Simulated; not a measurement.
System: SiO₂, space group I-42d (No. 122).

Input file:
```
crystal:
  lattice:
    - [-2.4907607053, 2.4907607053, 3.6688662471]
    - [2.4907607053, -2.4907607053, 3.6688662471]
    - [2.4907607053, 2.4907607053, -3.6688662471]
  atoms:
    - { symbol: Si, position: [0.0, 0.0, 0.0] }
    - { symbol: Si, position: [0.75, 0.25, 0.5] }
    - { symbol: O, position: [0.9713791132, 0.625, 0.8463791132] }
    - { symbol: O, position: [0.375, 0.2213791132, 0.3463791132] }
    - { symbol: O, position: [0.7786208868, 0.125, 0.1536208868] }
    - { symbol: O, position: [0.875, 0.0286208868, 0.6536208868] }
basis:
  ecutwfc: 420
  ecutrho_ratio: 4
kpoints:
  mp_grid: { grid: [8, 8, 8] }
hamiltonian:
  xc: pbesol
scf:
  occupations: { method: fixed }
output:
  forces: true
  stress: true
  eigenvalues: true
  polarization: {}
elastic:
  mode: relaxed_ion
  stencil: two_point
```

Run as:
```bash
dft run input.yaml --threads 8 --pin off --max-ram 15360MiB --backend cpu --events-out ev --progress --plain --runs-dir out
```

Calculation: plane-wave density functional theory, PAW datasets, fixed occupations: proper piezoelectric stress tensor with relaxed ions (rows x y z of polarisation, columns xx yy zz yz xz xy, engineering shears) from finite strains and Berry phases. Level: PBEsol, no spin polarisation.

```csv
setting,value
PAW set,soft_2
wave cutoff,420 eV
k mesh,8×8×8
```

Describe the result: the piezoelectric tensor e in Voigt notation.

The largest component is e36 = 0.202 C/m². Three components exceed 1 % of the largest: e14 = 0.063, e25 = 0.063, e36 = 0.202 C/m².

|  | xx | yy | zz | yz | xz | xy |
| --- | --- | --- | --- | --- | --- | --- |
| x | 0.000 | 0.000 | 0.000 | 0.063 | 0.000 | 0.000 |
| y | 0.000 | 0.000 | 0.000 | 0.000 | 0.063 | 0.000 |
| z | 0.000 | 0.000 | 0.000 | 0.000 | 0.000 | 0.202 |

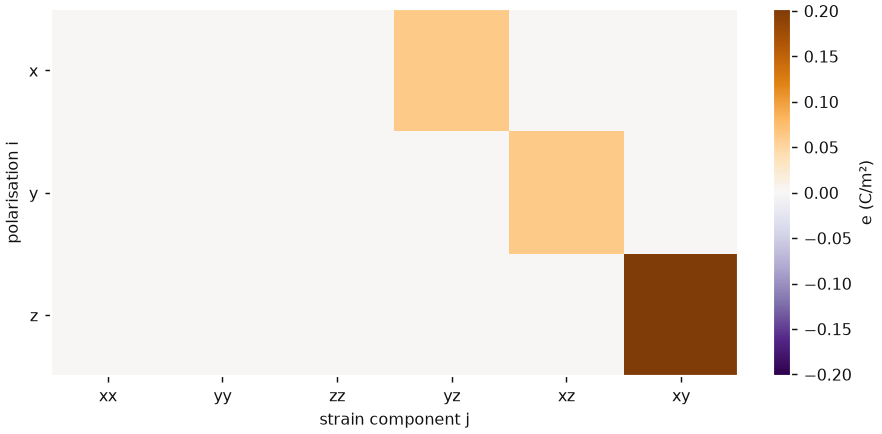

Time and hardware: the PBEsol elastic-constant run behind this (6 atoms in its input) took 97 s on 8 threads of Intel Xeon Platinum 8488C (Sapphire Rapids), with a peak memory of 0.78 GiB. The host was shared with other jobs. The program was a development build.
